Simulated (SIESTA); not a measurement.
**TiSi: 7 runs along one coordinate**

System: TiSi (Cmmm, 2 atoms in the cell).
Method: Kohn-Sham DFT of a periodic cell, LDA, PseudoDojo 0.4 standard, converted to PSML, no spin polarisation (SIESTA 5.4.2).

The 7 runs differ only in the geometry, by an even scaling of the cell at fixed fractional positions. The structure derives from a Materials Project entry.

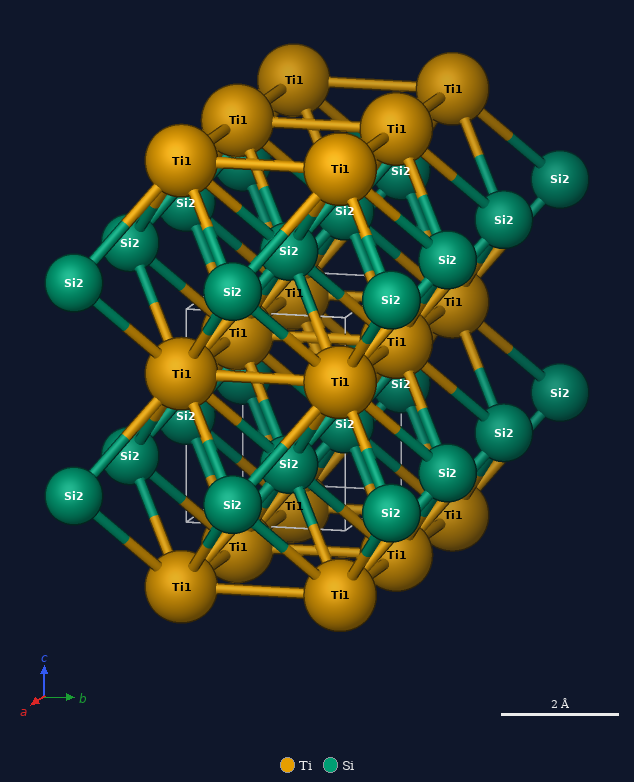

Figure 1. The structure of run 4 (ball-and-stick view of the cell of the calculation, repeated 3 × 2 × 2, seen slightly off an axis; atoms are numbered from 1 in the order of the input). An atom can appear more than once, as a periodic image.

**Input of run 4**
```
SystemName                      TiSi
SystemLabel                     TiSi
NumberOfSpecies                 2
NumberOfAtoms                   2
%block ChemicalSpeciesLabel
  1  22 Ti
  2  14 Si
%endblock ChemicalSpeciesLabel

LatticeConstant                 1.0 Ang
%block LatticeVectors
     1.8161780000    -2.1176240000     0.0000000000
     1.8161780000     2.1176240000     0.0000000000
     0.0000000000     0.0000000000     3.8039340000
%endblock LatticeVectors
AtomicCoordinatesFormat         Fractional
%block AtomicCoordinatesAndAtomicSpecies
     0.5000000000     0.5000000000     0.0000000000  1  Ti
     0.0000000000     0.0000000000     0.5000000000  2  Si
%endblock AtomicCoordinatesAndAtomicSpecies

%block kgrid.MonkhorstPack
   10   0   0  0.0
    0  10   0  0.0
    0   0   7  0.0
%endblock kgrid.MonkhorstPack
XC.Functional                   LDA
XC.Authors                      PW92
PAO.BasisSize                   DZP
PAO.EnergyShift                 0.003 Ry
Mesh.Cutoff                     800 Ry
OccupationFunction              FD
ElectronicTemperature           0.05 eV
MaxSCFIterations                120
SCF.MustConverge                false
SCF.Mixer.Method                Pulay
SCF.Mixer.Weight                0.25
SCF.Mixer.History               8
SCF.DM.Tolerance                5.0e-05
SCF.H.Tolerance                 1.0e-03 eV
WriteForces                     true
Charge.Mulliken                 end
%block PAO.Basis
  Ti 5
  n=3 0 2
    3.157 0.000
  n=4 0 2
    8.686 0.000
  n=3 1 2
    3.575 0.000
  n=4 1 1
    8.686
  n=3 2 2
    6.229 0.000
%endblock PAO.Basis
```

Command:
```bash
siesta TiSi.fdf > TiSi.out 2>&1
```

Lattice vectors (Å) and fractional positions of run 4:
```
   1.816178   -2.117624    0.000000
   1.816178    2.117624    0.000000
   0.000000    0.000000    3.803934
Ti  0.500000  0.500000  0.000000
Si  0.000000  0.000000  0.500000
```

Run 6 differs from it as follows:
```diff
-     1.8161780000    -2.1176240000     0.0000000000
-     1.8161780000     2.1176240000     0.0000000000
-     0.0000000000     0.0000000000     3.8039340000
+     1.8400778197    -2.1454906694     0.0000000000
+     1.8400778197     2.1454906694     0.0000000000
+     0.0000000000     0.0000000000     3.8539915036
```

**Results, with one run withheld**

```tsv
run	volume per atom (Å³)	free energy per atom, from the lowest run given (meV)	pressure (GPa)
1	13.752	0.00	1.20
2	14.045	0.74	−1.95
3	14.337	6.98	−4.83
4	14.630	18.22	−7.42
5	14.922	33.97	−9.76
6	15.215	?	?
7	15.508	77.19	−13.74
```

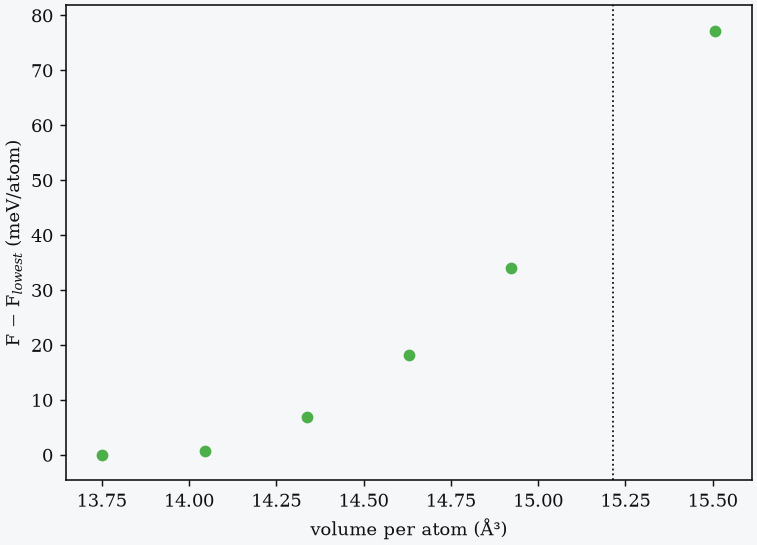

Figure 2. Free energy per atom of the runs given; the dotted line marks run 6.

What should run 6 give?

A cubic polynomial in V^(−2/3) (the Birch–Murnaghan form), fitted to the 6 runs given, misses them by at most 0.03 meV per atom. With x = V^(−2/3) − 0.16807 Å⁻², it reads F = 13.19 − 5201.4 x + 4.9684e+05 x² + 65312 x³ (meV per atom). At run 6 it gives 53.75 meV per atom, and the run itself gives 53.76. The slope of the fit gives a pressure −dF/dV of −11.86 GPa there, and the run prints −11.86 GPa. The fit has its minimum at 13.861 Å³ per atom, where V d²F/dV² gives 154 GPa. Cell shape and fractional positions are held, so this is the stiffness under even scaling; the relaxed bulk modulus wasn't computed.

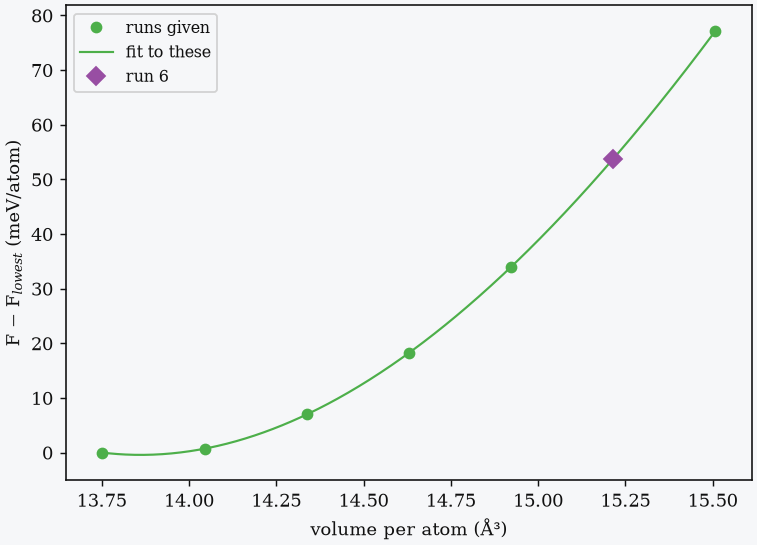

Figure 3. The fit and the withheld run.

**Some lines of the output (run 6)**
```
[...]
outcell: Cell volume (Ang**3)        :     30.4301
stepf: Fermi-Dirac step function
siesta: Etot    =     -1731.089857
siesta: FreeEng =     -1731.097619
        iscf     Eharris(eV)        E_KS(eV)     FreeEng(eV)     dDmax    Ef(eV) dHmax(eV)
siesta: E_KS(eV) =            -1731.6936
siesta: E_KS - E_eggbox =     -1731.6936
siesta: Etot    =     -1731.693593
siesta: FreeEng =     -1731.702756
siesta:         Fermi =      -6.730417
siesta: Cell volume =         30.430113 Ang**3
    Orbital volume contribution        =           2.631942 eV
```

Notes: Points of doubt noted for this run: mulliken charges mean little with such far-reaching orbitals. With a small basis of atomic orbitals these values can differ much from converged plane-wave results.

Time and hardware: 7 timed runs behind this (LDA single point; inputs of 2 atoms) took 2 to 2.4 min of wall time each (median 2.2 min), on one thread of Intel Xeon Platinum 8259CL (Skylake/Cascade Lake). Launch command of the longest: `siesta < TiSi.fdf > TiSi.out 2>&1`. The hosts were shared with other jobs.
